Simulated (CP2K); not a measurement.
## A series of single points on LaSb

System: LaSb (2 atoms in the cell).
Method: Kohn-Sham DFT of a periodic cell, r2SCAN, GTH-SCAN with UZH-TZVP basis, no spin polarisation (CP2K 2026.2).

The 6 runs differ only in the geometry, by an even scaling of the cell at fixed fractional positions. The structure derives from an entry of the Crystallography Open Database.

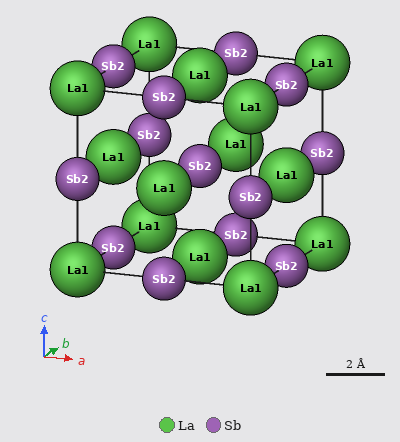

Figure 1. The structure of run 4 (spheres-only view of the cell 4 times as large as that of the calculation, set on its symmetry axes, seen slightly off an axis; atoms are numbered from 1 in the order of the input). An atom can appear more than once, as a periodic image.

## Input of run 4
```
&GLOBAL
  PROJECT lasb_eos
  RUN_TYPE ENERGY_FORCE
  PRINT_LEVEL LOW
&END GLOBAL
&FORCE_EVAL
  METHOD QS
  STRESS_TENSOR ANALYTICAL
  &DFT
    BASIS_SET_FILE_NAME BASIS_MOLOPT_UCL
    BASIS_SET_FILE_NAME BASIS_MOLOPT_UZH
    POTENTIAL_FILE_NAME POTENTIAL_UZH
    WFN_RESTART_FILE_NAME previous-RESTART.kp
    &MGRID
      CUTOFF 675
      REL_CUTOFF 60
      NGRIDS 4
    &END MGRID
    &QS
      METHOD GPW
      EPS_DEFAULT 1.0E-10
    &END QS
    &KPOINTS
      SCHEME MONKHORST-PACK 7 7 7
      GAMMA_CENTERED T
      SYMMETRY T
      SYMMETRY_BACKEND SPGLIB
    &END KPOINTS
    &SCF
      SCF_GUESS RESTART
      EPS_SCF 1.0E-6
      MAX_SCF 100
      ADDED_MOS 15
      CHOLESKY OFF
      EPS_EIGVAL 1.0E-7
      &DIAGONALIZATION ON
        ALGORITHM STANDARD
      &END DIAGONALIZATION
      &MIXING ON
        METHOD BROYDEN_MIXING
        ALPHA 0.4
        BETA 1.5
        NBUFFER 8
      &END MIXING
      &SMEAR ON
        METHOD FERMI_DIRAC
        ELECTRONIC_TEMPERATURE [K] 116.045
      &END SMEAR
    &END SCF
    &XC
      &XC_FUNCTIONAL
        &MGGA_X_R2SCAN
        &END MGGA_X_R2SCAN
        &MGGA_C_R2SCAN
        &END MGGA_C_R2SCAN
      &END XC_FUNCTIONAL
    &END XC
    &PRINT
      &KPOINTS ON
      &END KPOINTS
      &MULLIKEN ON
      &END MULLIKEN
      &MO ON
        ENERGIES T
        OCCUPATION_NUMBERS T
        &EACH
          QS_SCF 0
        &END EACH
        ADD_LAST NUMERIC
      &END MO
    &END PRINT
  &END DFT
  &SUBSYS
    &CELL
      ABC 4.6195154387 4.6195154387 4.6195154387
      ALPHA_BETA_GAMMA 59.9999999987 59.9999999994 59.9999999995
      PERIODIC XYZ
    &END CELL
    &COORD
      SCALED
      La  0.0000000000 0.0000000000 0.0000000000
      Sb  0.5000000000 0.5000000000 0.5000000000
    &END COORD
    &KIND La
      BASIS_SET TZVP-MOLOPT-SR-GTH-q11
      POTENTIAL GTH-SCAN-q11
    &END KIND
    &KIND Sb
      BASIS_SET TZVP-MOLOPT-SCAN-GTH-q5
      POTENTIAL GTH-SCAN-q5
    &END KIND
    &PRINT
      &ATOMIC_COORDINATES ON
      &END ATOMIC_COORDINATES
      &CELL ON
      &END CELL
    &END PRINT
  &END SUBSYS
  &PRINT
    &FORCES ON
    &END FORCES
    &STRESS_TENSOR ON
    &END STRESS_TENSOR
  &END PRINT
&END FORCE_EVAL
```

Command:
```bash
OMP_NUM_THREADS=1 cp2k.psmp -i lasb_eos.inp -o lasb_eos.out
```

Lattice vectors (Å) and fractional positions of run 4:
```
   4.619515    0.000000    0.000000
   2.309758    4.000618    0.000000
   2.309758    1.333539    3.771819
La  0.000000  0.000000  0.000000
Sb  0.500000  0.500000  0.500000
```

Run 3 has the same physical settings and fractional positions; its lattice vectors (Å) are:
```
   4.558323    0.000000    0.000000
   2.279161    3.947623    0.000000
   2.279161    1.315874    3.721855
```

## Results, with one run withheld

```tsv
run	volume per atom (Å³)	free energy per atom, from the lowest run given (meV)	pressure (GPa)
1	32.120	43.01	5.34
2	32.803	23.56	3.81
3	33.487	?	?
4	34.853	0.00	0.10
5	35.537	1.80	−0.93
6	36.220	7.82	−1.88
```

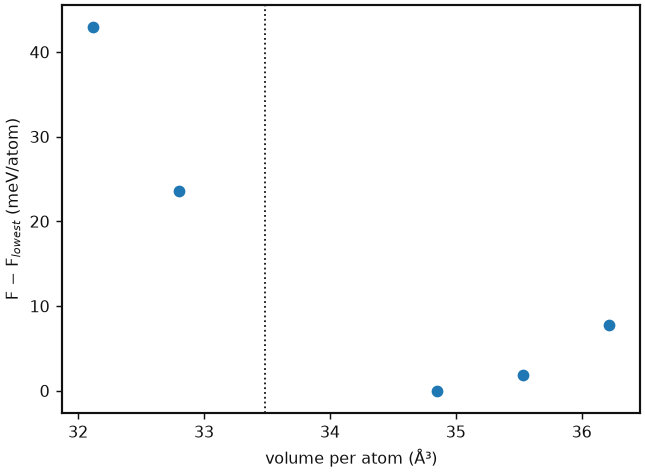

Figure 2. Free energy per atom of the runs given; the dotted line marks run 3.

Estimate the energy of run 3 from the others.

A cubic polynomial in V^(−2/3) (the Birch–Murnaghan form), fitted to the 5 runs given, misses them by at most 0.04 meV per atom. With x = V^(−2/3) − 0.09483 Å⁻², it reads F = 2.1051 + 3603.1 x + 1.5121e+06 x² + 1.9981e+06 x³ (meV per atom). At run 3 it gives 10.30 meV per atom, and the run itself gives 10.33. The slope of the fit gives a pressure −dF/dV of 2.43 GPa there, and the run prints 2.42 GPa. The fit has its minimum at 34.901 Å³ per atom, where V d²F/dV² gives 53.8 GPa: the bulk modulus at this level, since symmetry fixes the shape and the positions.

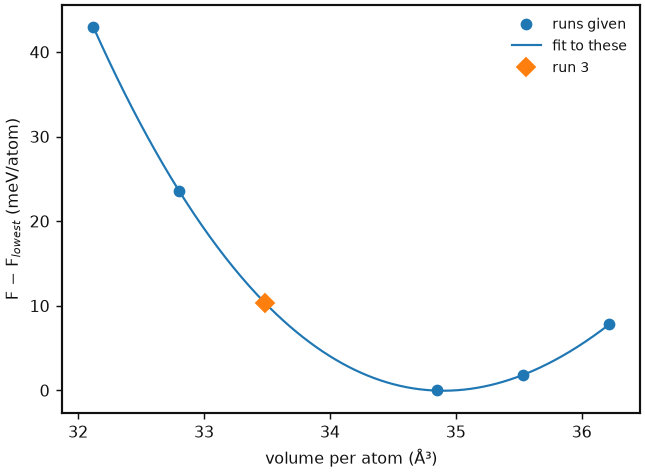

Figure 3. The fit and the withheld run.

## Some lines of the output (run 3)
```
[...]
 MO| E(Fermi):            0.241227 a.u.          6.564110 eV
 MO| Band gap:            0.176823 a.u.          4.811608 eV
 MO| Band gap:            0.121475 a.u.          3.305509 eV
 MO| Band gap:            0.054716 a.u.          1.488909 eV
 MO| Band gap:            0.047111 a.u.          1.281967 eV
 MO| Band gap:            0.110388 a.u.          3.003813 eV
 MO| Band gap:            0.170266 a.u.          4.633183 eV
 MO| Band gap:            0.139519 a.u.          3.796498 eV
 MO| Band gap:            0.093092 a.u.          2.533171 eV
 MO| Band gap:            0.089281 a.u.          2.429452 eV
 MO| Band gap:            0.129611 a.u.          3.526891 eV
 MO| Band gap:            0.134113 a.u.          3.649413 eV
 MO| Band gap:            0.164305 a.u.          4.470972 eV
 MO| Band gap:            0.128713 a.u.          3.502466 eV
```

Cost: 6 timed runs behind this (r2SCAN single point; inputs of 2 atoms) took 3.4 to 4.1 min of wall time each (median 3.7 min), on one thread of Arm Neoverse V2. The hosts were shared, so the times are rough.
